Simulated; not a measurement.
Input file:

```
crystal:
  lattice:
    - [6.6160010973, 0.0, 0.0]
    - [0.0, 9.3564384638, 0.0005591504]
    - [0.0, 2.3393540109, 4.0943600561]
  atoms:
    - { symbol: Ta, position: [0.1668319771, 0.25, 0.0] }
    - { symbol: Ta, position: [0.1668319771, 0.75, 0.0] }
    - { symbol: Ta, position: [0.8326824328, 0.25, 0.5] }
    - { symbol: Ta, position: [0.8326824328, 0.75, 0.5] }
    - { symbol: Ta, position: [0.5004732977, 0.5, 0.5] }
    - { symbol: Ta, position: [0.5004732977, 0.0, 0.5] }
    - { symbol: Si, position: [0.5001564553, 0.1598193902, 0.8406235308] }
    - { symbol: Si, position: [0.5001564553, 0.6598193902, 0.8406235308] }
    - { symbol: Si, position: [0.8332132326, 0.0802048407, 0.1593857067] }
    - { symbol: Si, position: [0.8332132326, 0.5802048407, 0.1593857067] }
    - { symbol: Si, position: [0.1666364583, 0.0799233647, 0.6804024312] }
    - { symbol: Si, position: [0.1666364583, 0.5799233647, 0.6804024312] }
    - { symbol: Si, position: [0.5001564553, 0.3401806098, 0.1593764692] }
    - { symbol: Si, position: [0.5001564553, 0.8401806098, 0.1593764692] }
    - { symbol: Si, position: [0.8332132326, 0.4197951593, 0.8406142933] }
    - { symbol: Si, position: [0.8332132326, 0.9197951593, 0.8406142933] }
    - { symbol: Si, position: [0.1666364583, 0.4200766353, 0.3195975688] }
    - { symbol: Si, position: [0.1666364583, 0.9200766353, 0.3195975688] }
basis:
  ecutwfc: 420
kpoints:
  mp_grid: { grid: [5, 4, 9] }
hamiltonian:
  xc: lda
scf:
  occupations: { method: gaussian, width: 0.1 }
output:
  forces: true
  stress: true
  eigenvalues: true
  write_density: true
  write_potential: true
  elf: true
  volumetric_format: npy
```

Run with:

```sh
dft run input.yaml --threads 8 --pin off --max-ram 28672MiB --backend cpu --events-out ev --progress --plain --runs-dir out
```

Space group C222 (the run itself found P2); a structure from a database of computed crystals, not necessarily the ambient phase; changed on purpose from its base cell (band edges of the strained film's bulk).

Method: DFT LDA, scalar-relativistic, plane waves, PAW.

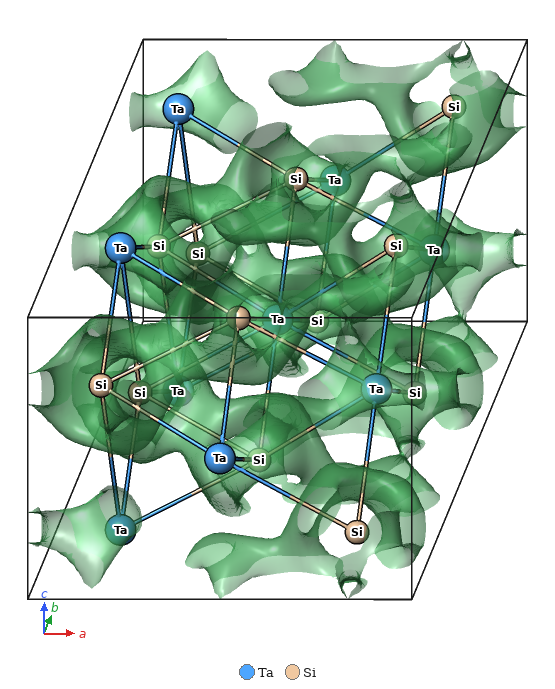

TaSi2. Isosurface of the electron localisation function at 0.65 (green), seen at an oblique angle. Only the valence region is drawn (cores and ρ < 0.01 e/Å³ removed). Sticks mark near contacts.

Core electrons are frozen (PAW), and the valence fields are smoothed inside the atomic spheres.

Q: Where are the electrons localised?

A: At this value the surface marks out channels that run through the cell in one direction, counted in one cell of 18 atoms. Regions shared between cells count once. Along the contacts the grid gives the following. Si–Si (2.56 Å): the ELF peaks at about 0.70 between the atoms. Ta–Si (2.60 Å): the ELF peaks at about 0.75 in the valence shell of Si, 0.9 Å from its nucleus, and is about 0.40 at the midpoint.

Run time: the LDA single point behind this (18 atoms in its input) took 6.7 s on 8 threads of AMD EPYC 9R45 (Zen 5), with a peak memory of 1.7 GiB. The host was shared, so the time is rough. The program was a development build.
